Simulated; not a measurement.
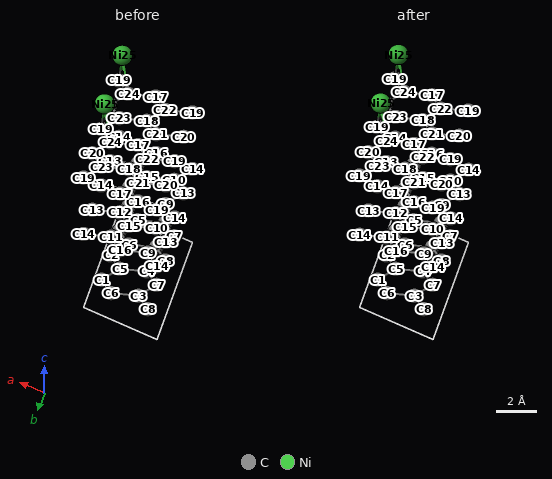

The structure of a slab of composition NiC$_{24}$ (cut from the R-3m phase) before (left) and after (right) a constrained relaxation, at one scale.

The picture is a ball-and-stick view of the 1 × 2 repeat of the cell, outlined in the plane, without the vacuum, seen from a free direction.

Case: Ni put near a bridge C-C site. The slab is the (0 0 1) face of C with Ni on it. 8 atoms are held fixed.

Level of theory: DFT PBE+D3(BJ), scalar-relativistic, plane waves, PAW. Settings: plane-wave cutoff 420 eV; k-point mesh 6 × 6 × 1; occupations gaussian; smearing width 0.05 eV; collinear spin; dipole correction; atoms relaxed in a fixed cell; force threshold 0.02 eV/Å; at most 70 steps.

### Summarise the run.

The run was cut off at its time limit before it had confirmed the relaxation, so the last structure need not be the relaxed one. The energy falls by 59.0 meV per cell of the calculation in 2 geometry steps. The largest force component goes from 0.78 to 0.059 eV/Å. The atom that moves furthest is C24 (0.11 Å along the normal (+c)). Largest moves by element: C 0.11 Å, Ni 0.04 Å. The cell stays as it was. Near-neighbour distances that change, for instance: C24–Ni25 2.024 → 1.959 Å, C19–Ni25 2.001 → 1.945 Å, C19–C24 1.423 → 1.442 Å, C17–C22 1.423 → 1.413 Å. Among the angles between lasting bonds that change: C20–C24–Ni25 99.2° → 101.3°, C17–C24–Ni25 102.2° → 104.2°, C22–C19–Ni25 98.2° → 100.2°. The program noted that the starting moments weren't kept.

Limits of the set-up: the periodic images lie only 4.9 Å apart, so the values are limited by the cell's size.

Run time: the PBE+D3(BJ) relaxation behind this (25 atoms in its input) was stopped at its time limit after 18 min of wall time on 4 threads of AMD EPYC (Zen 3), with a peak memory of 2.2 GiB. Command: `dft run input.yaml --threads 4 --pin off --max-ram 10240MiB --backend cpu --events-out ev --progress --plain --runs-dir out`. The host was shared with other jobs. The program was a development build.
